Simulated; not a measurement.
Phonon calculation of Al$_{3}$Cu$_{2}$

Al$_{3}$Cu$_{2}$ (P-3m1, 5 atoms in the cell), computed with DFT LDA, scalar-relativistic, plane waves, PAW, no spin polarisation.

The structure derives from a Materials Project entry. It belongs to a series of runs on one base structure; here: phonon dispersion, density of states and thermodynamics.

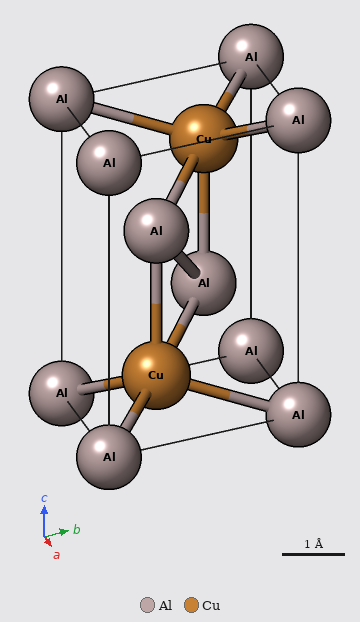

The structure (ball-and-stick view of the cell of the calculation, seen slightly off an axis). An atom can appear more than once, as a periodic image.

Input file
```yaml
crystal:
  lattice:
    - [4.0581149442, 0.0, 0.0]
    - [-2.0290574721, 3.5144306332, 0.0]
    - [0.0, 0.0, 4.9351643192]
  atoms:
    - { symbol: Al, position: [0.0, 0.0, 0.0] }
    - { symbol: Al, position: [0.3333333333, 0.6666666667, 0.3510826192] }
    - { symbol: Al, position: [0.6666666667, 0.3333333333, 0.6489173808] }
    - { symbol: Cu, position: [0.3333333333, 0.6666666667, 0.84201963] }
    - { symbol: Cu, position: [0.6666666667, 0.3333333333, 0.15798037] }
basis:
  ecutwfc: 420
kpoints:
  mp_grid: { grid: [12, 12, 8] }
hamiltonian:
  xc: lda
scf:
  occupations: { method: fermi_dirac, width: 0.15 }
output:
  eigenvalues: true
phonons:
  method: dfpt
  eigenvectors: true
  qmesh: [3, 3, 2]
  temperatures: { t_max: 1000, t_step: 100 }
  qpath:
    path:
      - [[0.0, 0.0, 0.0], [0.5, 0.0, 0.0], [0.33333333, 0.33333333, 0.0], [0.0, 0.0, 0.0], [0.0, 0.0, 0.5], [0.5, 0.0, 0.5], [0.33333333, 0.33333333, 0.5], [0.0, 0.0, 0.5]]
      - [[0.5, 0.0, 0.5], [0.5, 0.0, 0.0]]
      - [[0.33333333, 0.33333333, 0.5], [0.33333333, 0.33333333, 0.0]]
    npoints: 8
```

Hardware: 4 threads of Intel Xeon @ 2.70GHz, 189 GiB of memory available, shared host.

Command:
```bash
dft run input.yaml --threads 4 --pin off --max-ram 12288MiB --backend cpu --events-out ev --progress --plain --runs-dir out
```

Log
```
band count auto-derived: 30 (N_el = 47.0; filled up to band 24; 29 by the electrons, moments and atoms)
Engine: dft, x86_64-unknown-linux-gnu
Pseudopotentials: kind: paw
Pseudopotential: Al, paw, valence charge 3, recommended cutoff 420 eV (normal), Al.paw
Pseudopotential: Cu, paw, valence charge 19, recommended cutoff 420 eV (normal), Cu.paw
Functional definition: SPW92
  exchange = slater_x
  correlation = pw_c
Crystal: 5 atoms, lattice volume = 70.385 Å³
Basis set: ecut = 420 eV, 1385 PW (Γ), exchange–correlation on 60×60×72 points (8 copies of the dense FFT grid, shifted against one another)
Bands: 30, of which v1, the nominal top of the filled ones, is band 24 counted from 1 (23 counted from 0)
Symmetry: 12 space group operations
k-points: 131 of 1152
Non-local potential: Al, projectors of the file, l = 0: 2, l = 1: 2, l = 2: 1
Non-local potential: Cu, projectors of the file, l = 0: 3, l = 1: 2, l = 2: 3, l = 3: 1
PAW form: soft (Blöchl's): semilocal exchange-correlation on the pseudo side does not see the compensation charge
PAW frozen core: Al, regenerated for the run's functional, and the local potential with it (the file was generated under x = pbe(κ = 0.804, μ = 0.2195149727645171), c = pbe(β = 0.06672455060314922))
PAW frozen core: Cu, regenerated for the run's functional, and the local potential with it (the file was generated under x = pbe(κ = 0.804, μ = 0.2195149727645171), c = pbe(β = 0.06672455060314922))
PAW one-centre angular grid: Al, 110 points (default); XC on 64 Gauss nodes
PAW one-centre angular grid: Cu, 590 points (default); XC on 64 Gauss nodes
Initial density: superposition of atomic densities (neutral atoms: chi_scale 0, normalization atom), corrected by the library's trained network
Initial wavefunctions: pseudopotential atomic-orbital guess
Functional: x = slater, c = lda
SCF iter   1: F=—  HF=-14651.084635 eV  |F-HF|=—  |Δ(HF+E_count)|=         —  Δρ=1.12e-2  dr2=3.79e-2  ethr=1.77e-3  ⟨swp⟩=6.5  Hψ=17802  notcnv=0
preconditioner: auto → Kerker (q_TF=auto, 2.551 Å⁻¹)  [metal: Δε(μ)=0.016 eV  Ē_g=8.252 eV  σ=0.150 eV  W_gap=0.03  n_scr=22 (ndim 8)  ℏωp=24.6 eV  f_vac=0.000  D(μ)=1.22/eV (n_scr^D=2)]
SCF iter   2: F=—  HF=-14651.075297 eV  |F-HF|=—  |Δ(HF+E_count)|=   9.34e-3  Δρ=2.46e-3  dr2=3.58e-3  ethr=8.07e-5  ⟨swp⟩=2.2  Hψ=7312  notcnv=0
SCF iter   3: F=—  HF=-14651.074635 eV  |F-HF|=—  |Δ(HF+E_count)|=   6.63e-4  Δρ=1.85e-3  dr2=1.37e-3  ethr=7.62e-6  ⟨swp⟩=2.2  Hψ=5007  notcnv=0
SCF iter   4: F=—  HF=-14651.074386 eV  |F-HF|=—  |Δ(HF+E_count)|=   2.49e-4  Δρ=3.64e-4  dr2=7.70e-5  ethr=2.92e-6  ⟨swp⟩=1.0  Hψ=3927  notcnv=0
SCF iter   5: F=—  HF=-14651.074369 eV  |F-HF|=—  |Δ(HF+E_count)|=   1.67e-5  Δρ=4.36e-5  dr2=1.61e-6  ethr=1.64e-7  ⟨swp⟩=1.0  Hψ=3927  notcnv=0
SCF iter   6: F=—  HF=-14651.074369 eV  |F-HF|=—  |Δ(HF+E_count)|=   2.27e-7  Δρ=2.50e-5  dr2=6.38e-7  ethr=3.43e-9  ⟨swp⟩=2.6  Hψ=5945  notcnv=0
SCF iter   7: F=—  HF=-14651.074369 eV  |F-HF|=—  |Δ(HF+E_count)|=   9.10e-8  Δρ=4.03e-6  dr2=2.01e-8  ethr=1.36e-9  ⟨swp⟩=2.3  Hψ=5042  notcnv=0
SCF iter   8: F=—  HF=-14651.074369 eV  |F-HF|=—  |Δ(HF+E_count)|=   2.78e-9  Δρ=2.24e-6  dr2=5.98e-9  ethr=4.28e-11  ⟨swp⟩=2.7  Hψ=7279  notcnv=0
SCF iter   9: F=—  HF=-14651.074369 eV  |F-HF|=—  |Δ(HF+E_count)|=   1.82e-9  Δρ=5.55e-7  dr2=3.79e-10  ethr=1.27e-11  ⟨swp⟩=2.2  Hψ=5694  notcnv=0
SCF iter  10: F=-14651.074369 eV  HF=-14651.074369 eV  |F-HF|=3.64e-12  |Δ(HF+E_count)|=  1.58e-10  Δρ=1.11e-7  dr2=8.56e-12  ethr=1.00e-12  ⟨swp⟩=4.2  Hψ=18730  notcnv=0
SCF 1 converged in 10 iterations: F = -14651.074369 eV  dr2 = 8.56e-12
  greatest PAW one-centre occupation: 1.000 electrons in one spin orbital (limit 2), on the Cu atom at site 4 (counted from 0), in its partial waves of l = 0
```

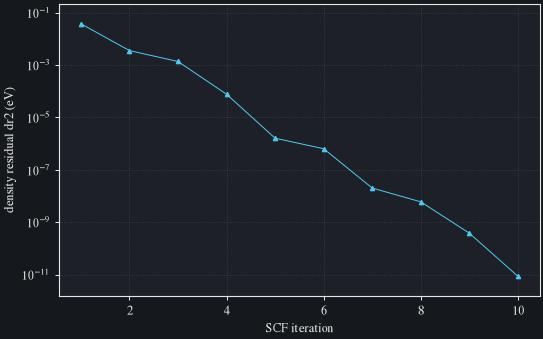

Convergence of the self-consistent field: density residual dr2 against the SCF iteration. The residual falls at every step.

```
phonons: the bands overlap, so this run is a metal and interpolates without the dipole-dipole term. If the crystal is really an insulator or semiconductor, its LO-TO splitting is missing
NSCF: frozen V_eff on 131 k-points
NSCF: frozen V_eff on 320 k-points
DFPT response loops at q = (0, 0, 0) (fractional): preconditioner auto → Kerker (q_TF=auto, 2.551 Å⁻¹) (partly filled bands, converged f_vac=0.000); β = 1.00, the filter's whole step (`scf.mixing.beta` (0.50) is not read by the response loops under this deck's `scf.mixing.preconditioner`; to damp them name `kerker` or `kerker_dos`, under which they read `scf.mixing.beta`, and type it under 1.00, their step now; both keys bind the ground state too); Broyden in place of MSR1
NSCF: frozen V_eff on 640 k-points
DFPT response loops at q = (0, 0, -0.5) (fractional): mixed as the last ones told, above
NSCF: frozen V_eff on 1248 k-points
DFPT response loops at q = (0, 0.3333333333333333, 0) (fractional): mixed as the last ones told, above
NSCF: frozen V_eff on 1248 k-points
DFPT response loops at q = (0, 0.3333333333333333, -0.5) (fractional): mixed as the last ones told, above
NSCF: frozen V_eff on 1176 k-points
DFPT response loops at q = (0.3333333333333333, 0.3333333333333333, 0) (fractional): mixed as the last ones told, above
NSCF: frozen V_eff on 1176 k-points
DFPT response loops at q = (0.3333333333333333, 0.3333333333333333, -0.5) (fractional): mixed as the last ones told, above
SCF converged after 10 iterations
Free energy (F): -14651.074369 eV
Harris-Foulkes:  -14651.074369 eV  (|F-HF|=3.64e-12)
Internal energy: -14650.982339 eV  (E = F + TS)
E sigma→0 (E₀):  -14651.028354 eV
Entropy (-TS):   -0.092030 eV (-18.406 meV/atom)
Fermi energy:    11.507334 eV
--- Per-component energies (eV) ---
  E_band       = -921.803963
  E_kinetic    = 675.196603
  E_local      = -11562.214926  (includes V_loc(G=0)·N_el)
  E_nonlocal   = 810.055645
  E_hartree    = 5189.853919
  E_xc         = -300.706457
  E_vxc        = -324.916809  (∫ρ·V_xc dr)
  E_paw        = -4507.429425  (= ΣΔE_a)
  E_vpaw       = -899.632380  (= ΣTr[D̂ρ^β])
  E_aug_tail   = 0.000361  (compensation charges beyond the density's cutoff)
  E_ewald      = -4956.804530
  E_core_change = 1.066470  (= ΣΔE_core)
  E_smearing   = -0.092030  (= −TS)
  E_closure    = 0.000000  (closes the sum)
  Σ components = -14651.074369   (vs F -14651.074369, Δ=0.00e0)
--- Band table (eV; the first three rows and the last of 131) ---
  k-point 0: bands = ["-102.0914", "-102.0897", "-59.9030", "-59.8961", "-59.8921", "-59.8921", "-59.8841", "-59.8841", "0.0275", "4.9093", "5.4726", "5.9738", "5.9738", "6.3404", "6.3404", "6.8706", "6.8706", "7.2743", "7.2743", "7.7663", "7.7899", "11.2980", "11.2980", "12.8974", "12.8974", "14.0875", "14.4499", "16.9238", "16.9255", "16.9255"]
  k-point 1: bands = ["-102.0914", "-102.0897", "-59.9030", "-59.8961", "-59.8921", "-59.8921", "-59.8841", "-59.8841", "0.1179", "4.3615", "5.6643", "5.9605", "5.9605", "6.3323", "6.3323", "6.8923", "6.8923", "7.2410", "7.2740", "7.2740", "8.8507", "11.4007", "11.4007", "12.9469", "12.9469", "14.1093", "14.5029", "16.0827", "16.0827", "16.7182"]
  k-point 2: bands = ["-102.0914", "-102.0897", "-59.9030", "-59.8962", "-59.8921", "-59.8921", "-59.8841", "-59.8841", "0.3822", "3.4522", "5.8170", "5.9309", "5.9309", "6.3112", "6.3112", "6.9497", "6.9497", "7.0442", "7.2675", "7.2675", "10.3290", "11.7022", "11.7022", "13.0758", "13.0758", "14.1721", "14.6495", "15.0307", "15.0307", "15.9742"]
  k-point 130: bands = ["-102.0905", "-102.0905", "-59.9013", "-59.9013", "-59.8933", "-59.8864", "-59.8864", "-59.8831", "4.5394", "4.6701", "4.6701", "5.0825", "5.0825", "5.9026", "6.5600", "6.5600", "6.5770", "6.9565", "7.2430", "7.2430", "7.5662", "7.6228", "7.6228", "9.0553", "16.3042", "16.7398", "16.7398", "17.6226", "17.6226", "18.2913"]
--- Phonons (Γ-DFPT): 6 representative perturbations + reference (Σ response iterations 22) ---
  ASR residual: 4.291e-4 → 0.000e0 eV/Å²; symmetrization residual: 6.021e-6 eV/Å²
  ASR residual per site (eV/Å²): 4.59e-5 2.01e-5 2.01e-5 4.29e-4 4.29e-4
  Γ frequencies (cm⁻¹): 0.00 0.00 0.00 126.47 126.47 157.16 189.24 205.24 205.24 277.30 277.30 327.25 327.25 328.84 361.91
--- Phonons (arbitrary-q DFPT): 6 irreducible q on the 3×3×2 mesh ---
  q = [0.0000, 0.0000, 0.0000] (star 1, of the zone-centre solve; hermiticity 1.21e-6, symmetrization 2.76e-12): -0.00 0.00 0.00 126.47 126.47 157.16 189.24 205.24 205.24 277.30 277.30 327.25 327.25 328.84 361.91
  q = [0.0000, 0.0000, -0.5000] (star 1, 6 solved perturbations in 1353 linear systems a pass and spin channel, the states on 320 of 1152 k-point pairs; hermiticity 9.77e-7, symmetrization 2.78e-12): 85.93 85.93 92.63 92.63 169.02 175.99 195.57 220.91 220.91 269.01 269.01 325.97 327.19 327.19 337.87
  q = [0.0000, 0.3333, 0.0000] (star 6, 9 solved perturbations on 624 of 1152 k-point pairs; hermiticity 1.01e-6, symmetrization 7.93e-12): 82.31 86.54 129.23 130.10 143.48 165.51 184.77 205.96 224.82 258.03 265.45 328.82 341.46 342.37 370.53
  q = [0.0000, 0.3333, -0.5000] (star 6, 9 solved perturbations on 624 of 1152 k-point pairs; hermiticity 6.34e-7, symmetrization 5.33e-12): 80.17 116.75 132.83 140.88 171.15 180.59 183.94 196.18 216.26 258.87 279.94 315.03 338.06 339.82 366.49
  q = [0.3333, 0.3333, 0.0000] (star 2, 6 solved perturbations in 2400 linear systems a pass and spin channel, the states on 588 of 1152 k-point pairs; hermiticity 2.41e-6, symmetrization 1.41e-6): 98.85 98.85 128.08 140.63 167.87 167.87 172.94 222.96 222.96 243.72 293.28 332.76 332.76 363.26 363.26
  q = [0.3333, 0.3333, -0.5000] (star 2, 6 solved perturbations in 2400 linear systems a pass and spin channel, the states on 588 of 1152 k-point pairs; hermiticity 2.49e-6, symmetrization 1.38e-6): 132.17 136.82 144.41 144.41 159.28 159.28 183.70 219.29 226.71 226.71 296.40 313.57 313.57 363.53 363.53
  sum rule: each row above includes the acoustic sum rule's correction from the zone centre's row sums; it moved no ω² by more than (1.36 cm⁻¹)²
  mesh force constants: q→R imaginary residual 1.16e-16; ASR residual 4.291e-4 → 0.000e0 eV/Å²; symmetrization residual 8.882e-15 eV/Å²
  interpolated dispersion: 75 rows × 15 modes
  density of states and harmonic sums: on the 18×18×14 q-mesh, interpolated from the force constants of a 3×3×2 supercell (no non-analytic term)
  largest difference from the sums on the solved wave vectors: F 3.72e-2 eV, S 5.15e-5 and C_V 1.43e-5 eV/K
  zero-point energy: 0.203808 eV/cell   skipped modes (ω ≤ 0): 3   left out of the sums: 4.41e-5 of the cell's modes: C_V's classical limit lies that fraction below 3 k_B per atom; for a crystal, a wire or a layer, F and S can be off by more, and a phonons.interpolated_qmesh denser along its periods is the remedy for the sampling
```

File phthermo.tsv
```
# format = dft-phthermo/1
# interpolated_qmesh = 18 18 14
# force_constants_supercell = 3 3 2
# non_analytic_term = not included (the non-analytic LO-TO correction is not applied to the interpolated dynamical matrix; polar crystals: no LO-TO splitting at GAMMA, and LO and other optical branches, acoustic branches and sound speeds, and with them the density of states and the thermodynamics, can be off between the wave vectors that the force constants were sampled on, most near GAMMA; a larger extent of the force constants narrows that region and is not shown to mend the acoustic slopes)
# zero_point_energy_ev = 2.0380763245e-1
# n_skipped_modes = 3
# share_of_modes_left_out = 4.4091710758e-5
# rigid_motions_known_by = geometry
# t_k	f_vib_ev	s_ev_per_k	c_v_ev_per_k
0.0000	2.0380763245e-1	0.0000000000e0	0.0000000000e0
100.0000	1.9138561872e-1	3.7888344206e-4	6.4020849051e-4
200.0000	1.2277655127e-1	9.7112692868e-4	1.0372480513e-3
300.0000	2.1197140888e-3	1.4203503617e-3	1.1660044070e-3
400.0000	-1.5779271069e-1	1.7639408559e-3	1.2183914168e-3
500.0000	-3.4839721287e-1	2.0388857678e-3	1.2441526257e-3
600.0000	-5.6402179974e-1	2.2671115170e-3	1.2585761627e-3
700.0000	-8.0070795107e-1	2.4618373902e-3	1.2674245578e-3
800.0000	-1.0555562233e0	2.6314826268e-3	1.2732297491e-3
900.0000	-1.3263584569e0	2.7816926007e-3	1.2772384527e-3
1000.0000	-1.6113798363e0	2.9164201408e-3	1.2801202964e-3
```

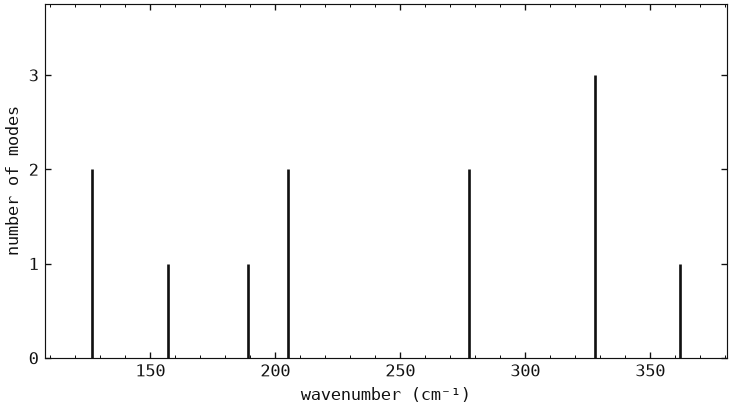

Optical phonons at the zone centre (no LO–TO term); neighbouring modes closer than 3 cm⁻¹ are counted in one stick. 12 modes from 126 to 362 cm⁻¹, none imaginary.

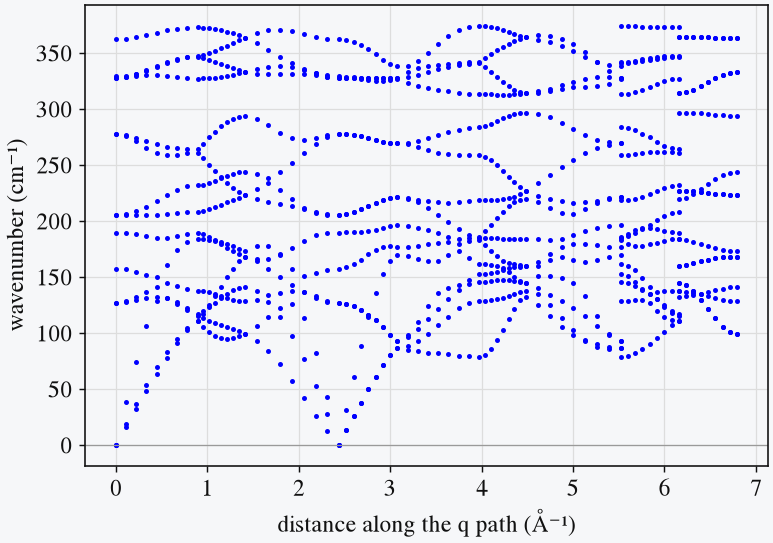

Phonon frequencies along the path of the input (imaginary ones negative). The highest is 374 cm⁻¹; no branch is clearly imaginary on this path.

Results in brief

- outcome: converged
- space group (tolerance 0.01 Å): P-3m1 (164)
- electrons treated: 47
- free energy: −14651.0744 eV
- Fermi energy: 11.507 eV
- gap on the k-point mesh: none (metallic)
- wall time: 19 min (CPU time 70 min)
- peak memory: 3.2 GiB

Results are sensitive to the k-point mesh.
